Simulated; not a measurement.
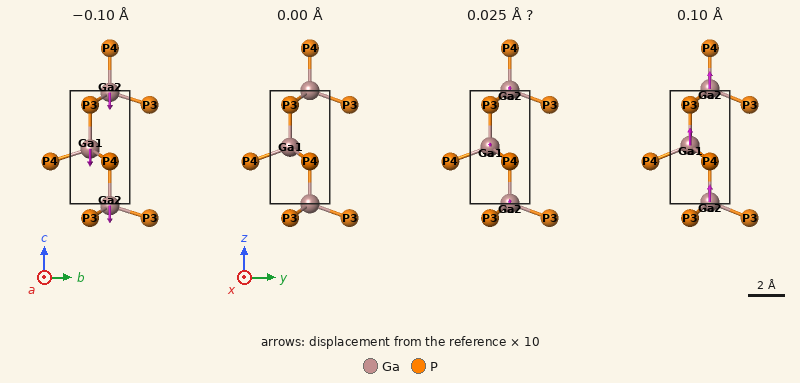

Energy scan for crystalline GaP (P6_3mc), in which the whole Ga sublattice is shifted rigidly, along Cartesian [0 0 1], all else fixed. Style: ball-and-stick. Shown: the cell of the calculation, along the a axis. Purple arrows: displacements from the reference.

Method: DFT PBE, scalar-relativistic, plane waves, PAW. Set-up: plane-wave cutoff 420 eV; k-point mesh 9 × 9 × 4; occupations gaussian; smearing width 0.05 eV; no spin polarisation. Energies (free energies at the smearing named) are counted from the cell as listed in its source, which wasn't relaxed.

```csv
displacement (Å),ΔE (meV/cell)
−0.100,88.9
−0.075,51.6
−0.050,23.7
0.000,0.0
0.025,?
0.075,60.5
0.100,110.8
```

Fill in the missing row.

Answer. A straight line between the two neighbours gives 20.2 meV/cell. A cubic through the four nearest rows (−0.050, 0.000, 0.075, 0.100) gives, with Lagrange weights, (−0.1000)(23.7) + (0.7500)(0.0) + (0.6000)(60.5) + (−0.2500)(110.8) = 6.2 meV/cell. The calculation gives 6.3 meV/cell, so the cubic is 0.1 meV/cell too low and the straight line 13.9 meV/cell too high, as the curve bends upwards here.

The whole profile:

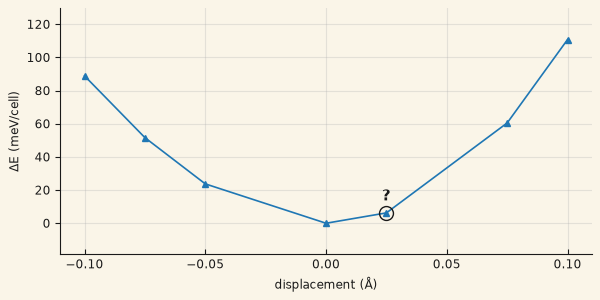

Timing: 7 of the runs behind this (PBE single point; inputs of 4 atoms) took 5.7 to 8.6 s of wall time each (median 5.8 s), on one thread (processor not recorded). Launch command: `dft run input.yaml --threads 1 --pin off --max-ram 1228MiB --backend cpu --events-out ev --progress --plain --runs-dir out`. The program was a development build.
